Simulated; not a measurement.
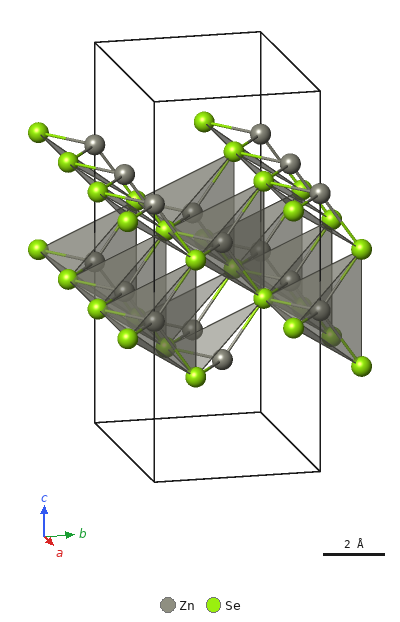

*The input geometry (polyhedral view of the cell of the calculation, with the vacuum cut short, seen slightly off an axis; polyhedra are completed across the faces of the cell). An atom can appear more than once, as a periodic image.*

## Geometry relaxation, with input and output: ZnSe (part 1 of 3)

The run: geometry relaxation of ZnSe (slab, 16 atoms in the cell). Method and program: DFT PBE+D3(BJ), scalar-relativistic, plane waves, PAW, no spin polarisation.

The structure derives from an entry of the Crystallography Open Database. The input holds or restrains some coordinates. It belongs to a series of runs on one base structure; here: clean slab, lower planes held.

### The program's output
```
Engine: dft, x86_64-unknown-linux-gnu
Pseudopotentials: kind: paw
Pseudopotential: Zn, paw, valence charge 12, recommended cutoff 420 eV (normal), Zn.paw
Pseudopotential: Se, paw, valence charge 16, recommended cutoff 420 eV (normal), Se.paw
Functional definition: PBE
  parameter kappa = 0.804
  parameter beta = 0.06672455060314922
  exchange = pbe_x(kappa = kappa, mu = beta*pi^2/3)
  correlation = pbe_c(beta = beta)
Crystal: 16 atoms, lattice volume = 994.838 Å³
Basis set: ecut = 420 eV, 19517 PW (Γ), exchange–correlation on 108×80×300 points (8 copies of the dense FFT grid, shifted against one another)
Bands: 135, of which v1, the nominal top of the filled ones, is band 112 counted from 1 (111 counted from 0)
Symmetry: 4 space group operations
k-points: 4 of 6 (time reversal used)
Non-local potential: Zn, projectors of the file, l = 0: 2, l = 1: 2, l = 2: 3, l = 3: 1
Non-local potential: Se, projectors of the file, l = 0: 2, l = 1: 2, l = 2: 3, l = 3: 1
PAW form: soft (Blöchl's): semilocal exchange-correlation on the pseudo side does not see the compensation charge
PAW one-centre angular grid: Zn, 590 points (default); XC on 64 Gauss nodes
PAW one-centre angular grid: Se, 590 points (default); XC on 64 Gauss nodes
Initial density: superposition of atomic densities (neutral atoms: chi_scale 0, normalization atom), corrected by the library's trained network
Initial wavefunctions: pseudopotential atomic-orbital guess
Functional: x = pbe(κ = 0.804, μ = 0.2195149727645171), c = pbe(β = 0.06672455060314922)
SCF iter   1: F=—  HF=-70316.239958 eV  |F-HF|=—  |Δ(HF+E_count)|=         —  Δρ=6.65e-4  dr2=2.52e-2  ethr=1.77e-3  p=0.000 e·Å  D=1.29e-13 V/Å  ΔV_dip=-0.00 eV  dr2_dipole=3.41e-8  V_vac-E_F(+/−)=4.47/4.47 eV  ⟨swp⟩=6.8  Hψ=2228  notcnv=0  defer=33
efield: sawtooth ramp at fractional position 0.9800 (placed from the atoms, in the widest stretch of the axis that holds none; the zero of the levels goes with the place), width 0.0400; the density the first Hamiltonian is built on has a dipole p = 0.000 e·Å; the dipole correction subtracts the counter field D = 1.29e-13 V/Å, which shifts the + side's vacuum level by -0.00 eV against the − side's; the planar-averaged density in the ramp window peaks in size at 8.2e-6 e/Å³
preconditioner: auto → Resta (q_TF=auto, 2.128 Å⁻¹)  ε∞=2.9  [insulator: Δε(μ)=1.113 eV  Ē_g=10.349 eV  σ=0.050 eV  W_gap=1.00  n_scr=160 (ndim 8)  ℏωp=14.1 eV  f_vac=0.601  D(μ)=0.00/eV (n_scr^D=0)  ε∞_Penn≈2.9  vacuum switching on, ρ_ref=7.8e-3 e/Å³]
SCF iter   2: F=—  HF=-70316.236499 eV  |F-HF|=—  |Δ(HF+E_count)|=   3.46e-3  Δρ=3.30e-4  dr2=1.23e-3  ethr=1.12e-5  p=0.000 e·Å  D=2.07e-5 V/Å  ΔV_dip=-0.00 eV  dr2_dipole=6.88e-8  V_vac-E_F(+/−)=4.54/4.54 eV  ⟨swp⟩=2.0  Hψ=715  notcnv=0  defer=59
SCF iter   3: F=—  HF=-70316.237357 eV  |F-HF|=—  |Δ(HF+E_count)|=   8.58e-4  Δρ=1.65e-4  dr2=3.44e-4  ethr=5.47e-7  p=-0.000 e·Å  D=-9.40e-6 V/Å  ΔV_dip=0.00 eV  dr2_dipole=1.72e-8  V_vac-E_F(+/−)=4.54/4.54 eV  ⟨swp⟩=2.0  Hψ=740  notcnv=0  defer=59
SCF iter   4: F=—  HF=-70316.237914 eV  |F-HF|=—  |Δ(HF+E_count)|=   5.57e-4  Δρ=1.01e-4  dr2=7.31e-5  ethr=1.54e-7  p=0.000 e·Å  D=2.04e-5 V/Å  ΔV_dip=-0.00 eV  dr2_dipole=7.77e-8  V_vac-E_F(+/−)=4.55/4.55 eV  ⟨swp⟩=2.5  Hψ=750  notcnv=0  defer=59
iter 5 did not close the SCF: its close was put off for the readings that it lacked (scf_convergence_deferred on its scf_iter line)
SCF iter   5: F=-70316.237916 eV  HF=-70316.237913 eV  |F-HF|=2.95e-6  |Δ(HF+E_count)|=   8.08e-7  Δρ=2.66e-5  dr2=7.24e-6  ethr=3.26e-8  p=-0.000 e·Å  D=-4.70e-6 V/Å  ΔV_dip=0.00 eV  dr2_dipole=4.69e-9  V_vac-E_F(+/−)=4.56/4.56 eV  ⟨swp⟩=2.0  Hψ=720  notcnv=0  defer=59
SCF iter   6: F=-70316.237919 eV  HF=-70316.237918 eV  |F-HF|=9.78e-7  |Δ(HF+E_count)|=   5.12e-6  Δρ=8.06e-6  dr2=7.68e-7  ethr=3.23e-9  p=0.000 e·Å  D=2.38e-6 V/Å  ΔV_dip=-0.00 eV  dr2_dipole=1.04e-9  V_vac-E_F(+/−)=4.56/4.56 eV  ⟨swp⟩=21.5  Hψ=5239  notcnv=0
SCF 1 converged in 6 iterations: F = -70316.237919 eV  dr2 = 7.68e-7
  greatest PAW one-centre occupation: 1.000 electrons in one spin orbital (limit 2), on the Se atom at site 11 (counted from 0), in its partial waves of l = 2
relax step   1: F+E_penalty+E_count = -70316.23791931 eV  Δ(F+E_penalty+E_count) = +0.000e0 eV  max|allowed force component| = 1.016e0 eV/Å  Δτ_max = 0.0000 Å  (6 SCF iters, dr2 threshold 2.25e-5 eV, accepted)
Initial density: handed on by an earlier stage of this run
Initial wavefunctions: those handed on with the density
iter 1 solved again at ethr=4.58e-5 eV; its pass at ethr=3.10e-3 eV (dr2=1.03e-1 eV) is discarded
SCF iter   1: F=—  HF=-70316.841562 eV  |F-HF|=—  |Δ(HF+E_count)|=         —  Δρ=2.76e-3  dr2=9.72e-2  ethr=4.58e-5  p=0.000 e·Å  D=3.59e-6 V/Å  ΔV_dip=-0.00 eV  dr2_dipole=3.53e-3  V_vac-E_F(+/−)=4.50/4.50 eV  ⟨swp⟩=1.0  Hψ=2005  notcnv=0  defer=76
efield: sawtooth ramp at fractional position 0.9800 (handed on by an earlier solve), width 0.0400; the density the first Hamiltonian is built on has a dipole p = 0.000 e·Å; the dipole correction subtracts the counter field D = 3.59e-6 V/Å, which shifts the + side's vacuum level by -0.00 eV against the − side's; the planar-averaged density in the ramp window peaks in size at 7.1e-6 e/Å³
preconditioner: auto → Resta (q_TF=auto, 2.128 Å⁻¹)  ε∞=2.9  [insulator: Δε(μ)=1.298 eV  Ē_g=10.363 eV  σ=0.050 eV  W_gap=1.00  n_scr=160 (ndim 8)  ℏωp=14.1 eV  f_vac=0.604  D(μ)=0.00/eV (n_scr^D=0)  ε∞_Penn≈2.9  vacuum switching on, ρ_ref=7.8e-3 e/Å³]
SCF iter   2: F=—  HF=-70316.826052 eV  |F-HF|=—  |Δ(HF+E_count)|=   1.55e-2  Δρ=1.46e-3  dr2=2.35e-2  ethr=4.34e-5  p=-0.040 e·Å  D=-7.20e-3 V/Å  ΔV_dip=0.16 eV  dr2_dipole=4.42e-5  V_vac-E_F(+/−)=4.64/4.49 eV  ⟨swp⟩=2.0  Hψ=570  notcnv=0  defer=76
SCF iter   3: F=—  HF=-70316.824130 eV  |F-HF|=—  |Δ(HF+E_count)|=   1.92e-3  Δρ=3.61e-4  dr2=4.04e-3  ethr=1.05e-5  p=-0.038 e·Å  D=-6.96e-3 V/Å  ΔV_dip=0.15 eV  dr2_dipole=1.46e-3  V_vac-E_F(+/−)=4.67/4.52 eV  ⟨swp⟩=2.2  Hψ=772  notcnv=0  defer=76
SCF iter   4: F=—  HF=-70316.823725 eV  |F-HF|=—  |Δ(HF+E_count)|=   4.05e-4  Δρ=1.58e-4  dr2=5.06e-4  ethr=1.80e-6  p=-0.062 e·Å  D=-1.12e-2 V/Å  ΔV_dip=0.25 eV  dr2_dipole=1.01e-4  V_vac-E_F(+/−)=4.74/4.49 eV  ⟨swp⟩=2.0  Hψ=719  notcnv=0  defer=76
SCF iter   5: F=-70316.823788 eV  HF=-70316.823787 eV  |F-HF|=6.85e-7  |Δ(HF+E_count)|=   6.27e-5  Δρ=6.31e-5  dr2=4.70e-5  ethr=2.88e-8  p=-0.058 e·Å  D=-1.06e-2 V/Å  ΔV_dip=0.23 eV  dr2_dipole=2.52e-6  V_vac-E_F(+/−)=4.73/4.50 eV  ⟨swp⟩=19.2  Hψ=5648  notcnv=0
SCF 2 converged in 5 iterations: F = -70316.823788 eV  dr2 = 4.70e-5
relax step   2: F+E_penalty+E_count = -70316.82378799 eV  Δ(F+E_penalty+E_count) = -5.859e-1 eV  max|allowed force component| = 6.602e-1 eV/Å  Δτ_max = 0.1948 Å  (5 SCF iters, dr2 threshold 6.45e-5 eV, accepted)
SCF iter   1: F=—  HF=-70317.090209 eV  |F-HF|=—  |Δ(HF+E_count)|=         —  Δρ=2.14e-3  dr2=5.66e-2  ethr=3.25e-4  p=-0.058 e·Å  D=-1.06e-2 V/Å  ΔV_dip=0.23 eV  dr2_dipole=6.42e-4  V_vac-E_F(+/−)=4.70/4.47 eV  ⟨swp⟩=5.2  Hψ=1485  notcnv=0  defer=68
efield: sawtooth ramp at fractional position 0.9800 (handed on by an earlier solve), width 0.0400; the density the first Hamiltonian is built on has a dipole p = -0.058 e·Å; the dipole correction subtracts the counter field D = -1.06e-2 V/Å, which shifts the + side's vacuum level by +0.23 eV against the − side's; the planar-averaged density in the ramp window peaks in size at 5.0e-6 e/Å³
preconditioner: auto → Resta (q_TF=auto, 2.128 Å⁻¹)  ε∞=2.8  [insulator: Δε(μ)=1.362 eV  Ē_g=10.399 eV  σ=0.050 eV  W_gap=1.00  n_scr=160 (ndim 8)  ℏωp=14.1 eV  f_vac=0.606  D(μ)=0.00/eV (n_scr^D=0)  ε∞_Penn≈2.8  vacuum switching on, ρ_ref=7.8e-3 e/Å³]
SCF iter   2: F=—  HF=-70317.084527 eV  |F-HF|=—  |Δ(HF+E_count)|=   5.68e-3  Δρ=1.18e-3  dr2=1.57e-2  ethr=2.53e-5  p=-0.075 e·Å  D=-1.36e-2 V/Å  ΔV_dip=0.30 eV  dr2_dipole=1.06e-4  V_vac-E_F(+/−)=4.78/4.48 eV  ⟨swp⟩=2.0  Hψ=684  notcnv=0  defer=68
SCF iter   3: F=—  HF=-70317.084437 eV  |F-HF|=—  |Δ(HF+E_count)|=   9.01e-5  Δρ=2.24e-4  dr2=1.03e-3  ethr=7.01e-6  p=-0.085 e·Å  D=-1.54e-2 V/Å  ΔV_dip=0.34 eV  dr2_dipole=3.62e-5  V_vac-E_F(+/−)=4.82/4.48 eV  ⟨swp⟩=2.0  Hψ=760  notcnv=0  defer=68
SCF iter   4: F=—  HF=-70317.084552 eV  |F-HF|=—  |Δ(HF+E_count)|=   1.16e-4  Δρ=1.24e-4  dr2=1.28e-4  ethr=4.59e-7  p=-0.090 e·Å  D=-1.64e-2 V/Å  ΔV_dip=0.36 eV  dr2_dipole=2.23e-6  V_vac-E_F(+/−)=4.85/4.49 eV  ⟨swp⟩=2.0  Hψ=744  notcnv=0  defer=68
SCF iter   5: F=—  HF=-70317.084574 eV  |F-HF|=—  |Δ(HF+E_count)|=   2.17e-5  Δρ=6.41e-5  dr2=3.45e-5  ethr=5.74e-8  p=-0.089 e·Å  D=-1.63e-2 V/Å  ΔV_dip=0.36 eV  dr2_dipole=2.16e-6  V_vac-E_F(+/−)=4.85/4.49 eV  ⟨swp⟩=2.0  Hψ=744  notcnv=0  defer=68
SCF iter   6: F=-70317.084572 eV  HF=-70317.084570 eV  |F-HF|=1.11e-6  |Δ(HF+E_count)|=   3.51e-6  Δρ=1.49e-5  dr2=2.89e-6  ethr=1.22e-8  p=-0.090 e·Å  D=-1.64e-2 V/Å  ΔV_dip=0.36 eV  dr2_dipole=1.40e-8  V_vac-E_F(+/−)=4.85/4.49 eV  ⟨swp⟩=21.2  Hψ=5553  notcnv=0
SCF 3 converged in 6 iterations: F = -70317.084572 eV  dr2 = 2.89e-6
relax step   3: F+E_penalty+E_count = -70317.08457156 eV  Δ(F+E_penalty+E_count) = -2.608e-1 eV  max|allowed force component| = 2.626e-1 eV/Å  Δτ_max = 0.1948 Å  (6 SCF iters, dr2 threshold 2.72e-5 eV, accepted)
SCF iter   1: F=—  HF=-70317.146418 eV  |F-HF|=—  |Δ(HF+E_count)|=         —  Δρ=2.18e-3  dr2=4.36e-2  ethr=2.59e-4  p=-0.090 e·Å  D=-1.64e-2 V/Å  ΔV_dip=0.36 eV  dr2_dipole=1.14e-3  V_vac-E_F(+/−)=4.83/4.47 eV  ⟨swp⟩=5.0  Hψ=1489  notcnv=0  defer=69
efield: sawtooth ramp at fractional position 0.9800 (handed on by an earlier solve), width 0.0400; the density the first Hamiltonian is built on has a dipole p = -0.090 e·Å; the dipole correction subtracts the counter field D = -1.64e-2 V/Å, which shifts the + side's vacuum level by +0.36 eV against the − side's; the planar-averaged density in the ramp window peaks in size at 8.0e-6 e/Å³
preconditioner: auto → Resta (q_TF=auto, 2.128 Å⁻¹)  ε∞=2.8  [insulator: Δε(μ)=1.391 eV  Ē_g=10.432 eV  σ=0.050 eV  W_gap=1.00  n_scr=160 (ndim 8)  ℏωp=14.1 eV  f_vac=0.608  D(μ)=0.00/eV (n_scr^D=0)  ε∞_Penn≈2.8  vacuum switching on, ρ_ref=7.9e-3 e/Å³]
SCF iter   2: F=—  HF=-70317.144955 eV  |F-HF|=—  |Δ(HF+E_count)|=   1.46e-3  Δρ=1.19e-3  dr2=1.32e-2  ethr=1.95e-5  p=-0.068 e·Å  D=-1.24e-2 V/Å  ΔV_dip=0.27 eV  dr2_dipole=5.99e-4  V_vac-E_F(+/−)=4.79/4.51 eV  ⟨swp⟩=1.8  Hψ=633  notcnv=0  defer=69
SCF iter   3: F=—  HF=-70317.146975 eV  |F-HF|=—  |Δ(HF+E_count)|=   2.02e-3  Δρ=3.82e-4  dr2=6.40e-3  ethr=5.89e-6  p=-0.107 e·Å  D=-1.94e-2 V/Å  ΔV_dip=0.43 eV  dr2_dipole=2.27e-3  V_vac-E_F(+/−)=4.89/4.47 eV  ⟨swp⟩=2.0  Hψ=762  notcnv=0  defer=69
SCF iter   4: F=—  HF=-70317.146200 eV  |F-HF|=—  |Δ(HF+E_count)|=   7.75e-4  Δρ=9.49e-5  dr2=1.11e-4  ethr=2.86e-6  p=-0.086 e·Å  D=-1.56e-2 V/Å  ΔV_dip=0.34 eV  dr2_dipole=1.30e-5  V_vac-E_F(+/−)=4.85/4.51 eV  ⟨swp⟩=2.0  Hψ=567  notcnv=0  defer=69
SCF iter   5: F=—  HF=-70317.146294 eV  |F-HF|=—  |Δ(HF+E_count)|=   9.41e-5  Δρ=5.98e-5  dr2=2.41e-5  ethr=4.95e-8  p=-0.088 e·Å  D=-1.60e-2 V/Å  ΔV_dip=0.35 eV  dr2_dipole=2.14e-7  V_vac-E_F(+/−)=4.86/4.51 eV  ⟨swp⟩=2.0  Hψ=889  notcnv=0  defer=69
SCF iter   6: F=-70317.146287 eV  HF=-70317.146289 eV  |F-HF|=2.01e-6  |Δ(HF+E_count)|=   5.40e-6  Δρ=2.29e-5  dr2=3.70e-6  ethr=4.87e-9  p=-0.088 e·Å  D=-1.61e-2 V/Å  ΔV_dip=0.35 eV  dr2_dipole=2.13e-9  V_vac-E_F(+/−)=4.86/4.50 eV  ⟨swp⟩=20.5  Hψ=5770  notcnv=0
SCF 4 converged in 6 iterations: F = -70317.146287 eV  dr2 = 3.70e-6
relax step   4: F+E_penalty+E_count = -70317.14628659 eV  Δ(F+E_penalty+E_count) = -6.172e-2 eV  max|allowed force component| = 6.718e-2 eV/Å  Δτ_max = 0.1966 Å  (6 SCF iters, dr2 threshold 1.09e-5 eV, accepted)
SCF iter   1: F=—  HF=-70317.147526 eV  |F-HF|=—  |Δ(HF+E_count)|=         —  Δρ=1.94e-4  dr2=5.07e-4  ethr=9.01e-7  p=-0.088 e·Å  D=-1.61e-2 V/Å  ΔV_dip=0.35 eV  dr2_dipole=2.81e-5  V_vac-E_F(+/−)=4.86/4.51 eV  ⟨swp⟩=3.0  Hψ=1029  notcnv=0  defer=71
efield: sawtooth ramp at fractional position 0.9800 (handed on by an earlier solve), width 0.0400; the density the first Hamiltonian is built on has a dipole p = -0.088 e·Å; the dipole correction subtracts the counter field D = -1.61e-2 V/Å, which shifts the + side's vacuum level by +0.35 eV against the − side's; the planar-averaged density in the ramp window peaks in size at 8.3e-6 e/Å³
preconditioner: auto → Resta (q_TF=auto, 2.128 Å⁻¹)  ε∞=2.8  [insulator: Δε(μ)=1.400 eV  Ē_g=10.442 eV  σ=0.050 eV  W_gap=1.00  n_scr=160 (ndim 8)  ℏωp=14.1 eV  f_vac=0.607  D(μ)=0.00/eV (n_scr^D=0)  ε∞_Penn≈2.8  vacuum switching on, ρ_ref=7.9e-3 e/Å³]
SCF iter   2: F=—  HF=-70317.147423 eV  |F-HF|=—  |Δ(HF+E_count)|=   1.03e-4  Δρ=8.80e-5  dr2=7.88e-5  ethr=2.26e-7  p=-0.092 e·Å  D=-1.67e-2 V/Å  ΔV_dip=0.37 eV  dr2_dipole=4.24e-6  V_vac-E_F(+/−)=4.87/4.50 eV  ⟨swp⟩=2.0  Hψ=702  notcnv=0  defer=69
SCF iter   3: F=—  HF=-70317.147365 eV  |F-HF|=—  |Δ(HF+E_count)|=   5.85e-5  Δρ=4.20e-5  dr2=2.39e-5  ethr=3.52e-8  p=-0.090 e·Å  D=-1.63e-2 V/Å  ΔV_dip=0.36 eV  dr2_dipole=5.69e-6  V_vac-E_F(+/−)=4.86/4.51 eV  ⟨swp⟩=2.0  Hψ=743  notcnv=0  defer=69
SCF iter   4: F=—  HF=-70317.147363 eV  |F-HF|=—  |Δ(HF+E_count)|=   1.97e-6  Δρ=1.22e-5  dr2=1.36e-6  ethr=1.07e-8  p=-0.091 e·Å  D=-1.65e-2 V/Å  ΔV_dip=0.36 eV  dr2_dipole=1.22e-7  V_vac-E_F(+/−)=4.87/4.50 eV  ⟨swp⟩=2.0  Hψ=741  notcnv=0  defer=69
SCF iter   5: F=—  HF=-70317.147363 eV  |F-HF|=—  |Δ(HF+E_count)|=   5.25e-7  Δρ=4.83e-6  dr2=2.09e-7  ethr=6.07e-10  p=-0.091 e·Å  D=-1.65e-2 V/Å  ΔV_dip=0.36 eV  dr2_dipole=1.87e-11  V_vac-E_F(+/−)=4.87/4.50 eV  ⟨swp⟩=2.0  Hψ=759  notcnv=0  defer=69
SCF iter   6: F=-70317.147363 eV  HF=-70317.147363 eV  |F-HF|=5.17e-9  |Δ(HF+E_count)|=   4.02e-8  Δρ=2.28e-6  dr2=3.85e-8  ethr=4.46e-11  p=-0.091 e·Å  D=-1.65e-2 V/Å  ΔV_dip=0.36 eV  dr2_dipole=2.20e-9  V_vac-E_F(+/−)=4.87/4.50 eV  ⟨swp⟩=17.0  Hψ=4451  notcnv=0
SCF 5 converged in 6 iterations: F = -70317.147363 eV  dr2 = 3.85e-8
relax step   5: F+E_penalty+E_count = -70317.14736315 eV  Δ(F+E_penalty+E_count) = -1.077e-3 eV  max|allowed force component| = 2.085e-2 eV/Å  Δτ_max = 0.0102 Å  (6 SCF iters, accepted)
```

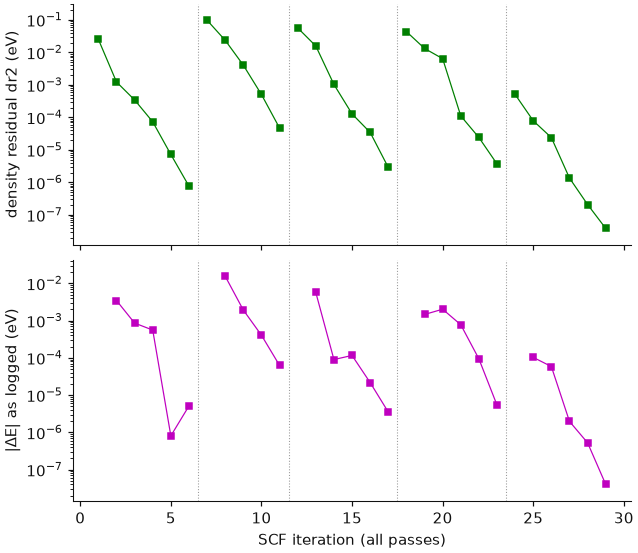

*Convergence of the self-consistent field: density residual dr2 and size of the energy change against the SCF iteration. The dotted lines part the SCF passes of the relaxation: geometry steps, rejected trials and re-solves on a re-selected basis.*

The 5 passes take 5 to 6 iterations each, 29 in all.

Cost: a run of the PBE+D3(BJ) relaxation behind this (16 atoms in its input) took 47 s (wall time) on 4 threads of Intel Xeon 6975P-C (Granite Rapids), with a peak memory of 2.2 GiB. Command: `dft run input.yaml --threads 4 --pin off --max-ram 10240MiB --backend cpu --events-out ev --progress --plain --runs-dir out`. The host was shared with other jobs. The program was a development build.
